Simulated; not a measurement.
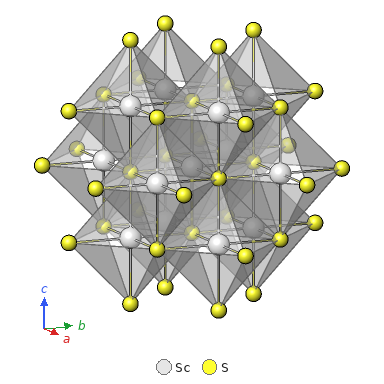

System: ScS, space group Fm-3m (No. 225). The picture shows the conventional cell.

Structure:
```yaml
crystal:
  lattice:
    - [0.00000, 2.58300, 2.58300]
    - [2.58300, 0.00000, 2.58300]
    - [2.58300, 2.58300, 0.00000]
  atoms:
    - { symbol: Sc, position: [0.50000, 0.50000, 0.50000] }
    - { symbol: S, position: [0.00000, 0.00000, 0.00000] }
```

Calculation: volume and cell lengths of one structure relaxed by several density functionals; plane waves with PAW datasets, Γ-centred k mesh. All runs: no spin polarisation.

- occupations: Gaussian
- smearing width: 0.1 eV

The space group named is that of the starting cell.

Predict the volume by functional. The cases: PBE; PBE+D3(BJ); LDA.

LDA gives 16.57 Å³/atom, PBE+D3(BJ) 17.06 Å³/atom and PBE 17.76 Å³/atom.

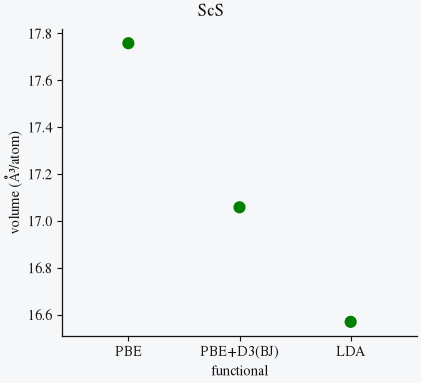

Note: no spin polarisation, a magnetic state may lie lower.

Wall-clock times with 2 atoms in the input, where recorded: PBE cell relaxation, 13 s; PBE+D3(BJ) cell relaxation, 14 s; LDA cell relaxation, 17 s. They ran on one thread of Arm Neoverse V1. This isn't a like-for-like benchmark. The hosts were shared, so the times are rough. The program was a development build.
